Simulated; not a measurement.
Band edges of TaO2F (space group P4/mmm, No. 123).

The calculation's input:

```yaml
crystal:
  lattice:
    - [3.88904, 0.0, 0.0]
    - [0.0, 3.88904, 0.0]
    - [0.0, 0.0, 4.109096]
  atoms:
    - { symbol: Ta, position: [0.0, 0.0, 0.0] }
    - { symbol: O, position: [0.0, 0.5, 0.0] }
    - { symbol: O, position: [0.5, 0.0, 0.0] }
    - { symbol: F, position: [0.0, 0.0, 0.5] }
basis:
  ecutwfc: 420
kpoints:
  mp_grid: { grid: [10, 10, 10] }
hamiltonian:
  xc: pbe
scf:
  occupations: { method: gaussian, width: 0.05 }
output:
  forces: true
  eigenvalues: true
  eigenstates:
    nscf_kmesh: { grid: [24, 24, 24] }
    top_band: c6
    de_dk: true
    localisation: true
  stress: true
checkpoint:
  write: ck
  compress: false
  write_wavefunctions: false
  write_every: 100000
```

Command:

```sh
dft run input.yaml --threads 1 --pin off --max-ram 3072MiB --backend cpu --events-out ev --progress --plain --runs-dir out
```

All numbers here come from DFT PBE, scalar-relativistic, plane waves, PAW; levels and slopes on a dense k mesh at the converged density. No spin polarisation. The levels come from a k mesh of 24×24×24 points. Unrelaxed database geometry. The cell comes from a database of computed structures, not from a measurement.

Masses come from a second pass at points close to the extrema; at the energies drawn a band may no longer be parabolic.

The gap is indirect, 1.58 eV at this level of theory, which underestimates gaps and can reorder valleys that lie close.

Valence band: one maximum at A, flat along one line in k (constant-energy surfaces there are tubes), with masses 1.21 and 1.21 mₑ across; one maximum at Z, 0.93 eV below the edge, two bands meeting there. Band 16 forms the valence edge. The surfaces also take in M, where this band lies 0.01 eV below its edge, so they needn't be separate pockets.
Conduction band: one minimum at Γ, two bands meeting there, with masses of 0.24 and over 10 mₑ along x, 0.24 and over 10 mₑ along y and 0.73 mₑ along z. Band 17 forms the conduction edge; band 18 meets it there. The surfaces also take in X, where this band lies 0.07 eV above its edge, so they needn't be separate pockets.

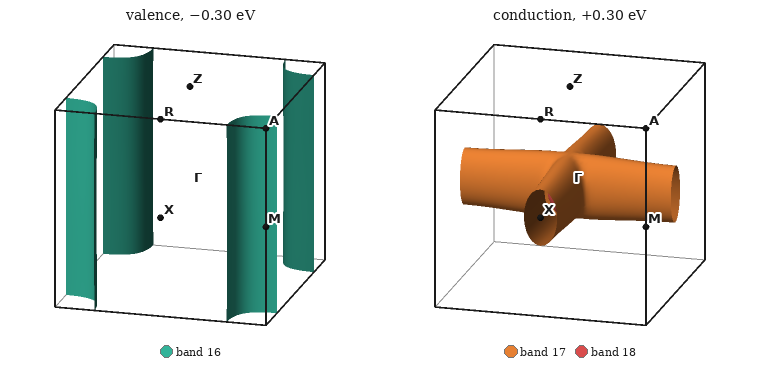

Constant-energy surfaces near the two band edges, measured from each edge.

Where one band's surface lies inside another's, the outer one hides all or part of it.

Spin-orbit coupling, left out here, can change the gap, its kind, the place of the band edges and the masses, since the compound holds Ta.

Timing: the run behind this (4 atoms in its input) took 64 s on one thread of Arm Neoverse V2, with a peak memory of 0.94 GiB. The host was shared with other jobs. The program was a development build.
